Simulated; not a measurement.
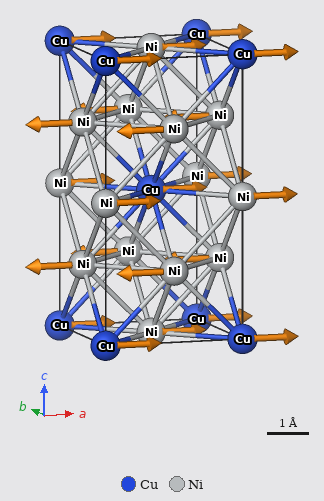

One vibrational mode of crystalline CuNi$_{3}$ at the zone centre. The orange arrows are the displacements of the atoms (eigenvector over the root of the mass), of arbitrary overall length and sign. A ball-and-stick model of the conventional cell (2 times the calculation's cell), seen slightly off an axis. Lengths and directions refer to the drawn axes.

Level of theory: DFT PBE, scalar-relativistic, plane waves, PAW.

Input file:
```yaml
crystal:
  lattice:
    - [-1.7734457536, 1.7734457536, 3.5371248282]
    - [1.7734457536, -1.7734457536, 3.5371248282]
    - [1.7734457536, 1.7734457536, -3.5371248282]
  atoms:
    - { symbol: Cu, position: [0.0, 0.0, 0.0] }
    - { symbol: Ni, position: [0.75, 0.25, 0.5], spin: 0.59 }
    - { symbol: Ni, position: [0.25, 0.75, 0.5], spin: 0.59 }
    - { symbol: Ni, position: [0.5, 0.5, 0.0], spin: 0.63 }
basis:
  ecutwfc: 420
kpoints:
  mp_grid: { grid: [18, 18, 18] }
hamiltonian:
  xc: pbe
scf:
  occupations: { method: gaussian, width: 0.2 }
output:
  eigenvalues: true
  populations: true
magnetization:
  spin_polarized: true
phonons:
  method: dfpt
  eigenvectors: true
```

Launched with:
```bash
dft run input.yaml --threads 4 --pin off --max-ram 8192MiB --backend cpu --events-out ev --progress --plain --runs-dir out
```

The frequencies depend somewhat on the k-mesh and the smearing.

**Give the symmetry, activity and frequency of this mode.**

This is the E_u mode (doubly degenerate; one member of the set is drawn) at 202 cm⁻¹, optical level 2 of 6, counted from below, infrared-active by symmetry. The Ni (4d) sublattice moves against the Cu and Ni (2b) sublattices, along a; the kinetic energy is shared as Ni 74 %, Cu 26 %. The crystal is a metal, so free carriers screen the infrared response.

Timing: a run of the PBE phonon calculation behind this took 35 min on 4 threads of Arm Neoverse V1, with a peak memory of 5.4 GiB. The host was shared with other jobs. The program was a development build.
